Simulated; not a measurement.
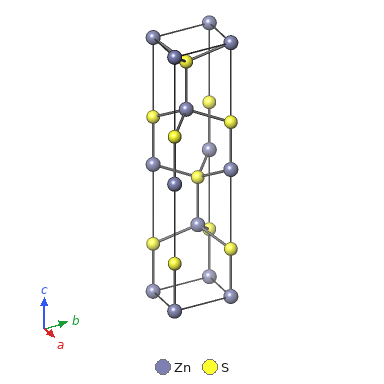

System: ZnS, space group P6_3mc (No. 186). The picture shows the cell.

The given structure:
```
CELL_PARAMETERS angstrom
3.80874 0.00000 0.00000
-1.90437 3.29846 0.00000
0.00000 0.00000 12.46647
ATOMIC_POSITIONS crystal
Zn 0.00000 0.00000 0.00011
Zn 0.00000 0.00000 0.50011
Zn 0.33333 0.66667 0.25007
Zn 0.66667 0.33333 0.75007
S 0.00000 0.00000 0.18724
S 0.00000 0.00000 0.68724
S 0.33333 0.66667 0.43758
S 0.66667 0.33333 0.93758
```

Displacement pattern for amplitude 1 (x, y, z for each atom, in the order of the cell):
```csv
atom,x,y,z
Zn1,0.00,0.24,0.00
Zn2,0.00,-0.24,0.00
Zn3,0.00,1.00,0.00
Zn4,0.00,-1.00,0.00
S5,0.00,0.90,0.00
S6,0.00,-0.90,0.00
S7,0.00,-0.17,0.00
S8,0.00,0.17,0.00
```

Method: a normal mode of the cell frozen into a crystal at growing amplitude, by plane-wave density functional theory with PAW datasets, free energies less that of the undisturbed cell; scalar-relativistic. Level: r2SCAN, no spin polarisation.

- wave cutoff: 500 eV
- k mesh: 6×6×2
- occupations: Gaussian
- smearing width: 0.05 eV
- k shift: (0, 0, 0) (mesh steps)
- start: relaxed

What does the calculation give for the energy change against mode amplitude? The mode amplitude takes the values −0.200, −0.150, −0.100, −0.050, 0.000, 0.050, 0.100, 0.150, 0.175, 0.200 Å.

The energy rises on both sides of the starting structure, which is therefore the lowest of these points. The energy change is 46.7 meV/cell at mode amplitude −0.200 Å and 46.0 meV/cell at 0.200 Å; the lowest computed point is at mode amplitude 0.000 Å (0.0 meV/cell), in a single well. The harmonic force constant k (E = k x²/2 near the start) is 2.3 eV/Å². The phonon wavenumber is 57 cm⁻¹.

```tsv
mode amplitude, largest move (Å)	energy change (meV/cell)
-0.200	46.7
-0.150	26.1
-0.100	11.5
-0.050	2.9
0.000	0.0
0.050	2.9
0.100	11.5
0.150	25.8
0.175	35.2
0.200	46.0
```

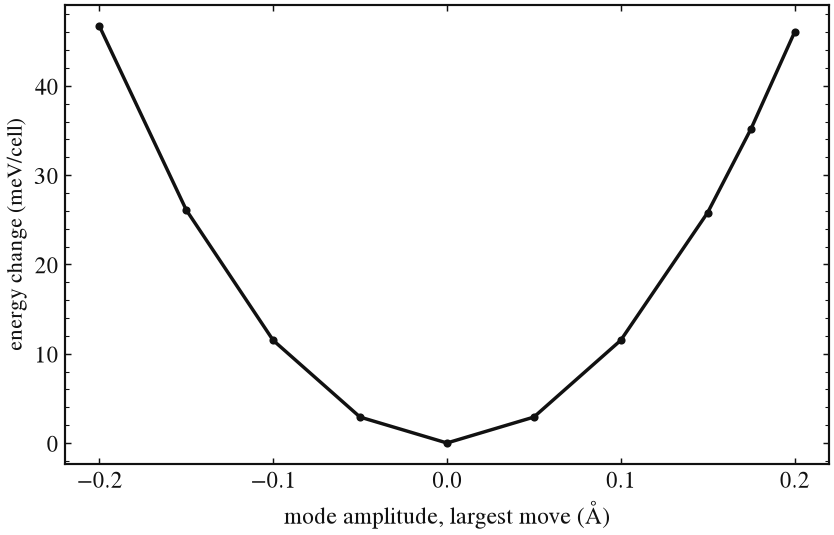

Run times: 10 of the runs behind this (r2SCAN single point; inputs of 8 atoms) took 8.1 to 13 s of wall time each (median 8.5 s), on 2 threads of Arm Neoverse V2 or Intel Xeon 6975P-C (Granite Rapids). Launch command: `dft run input.yaml --threads 2 --pin off --max-ram 5120MiB --backend cpu --events-out ev --progress --plain --runs-dir out`. The hosts were shared, so the times are rough. The program was a development build.
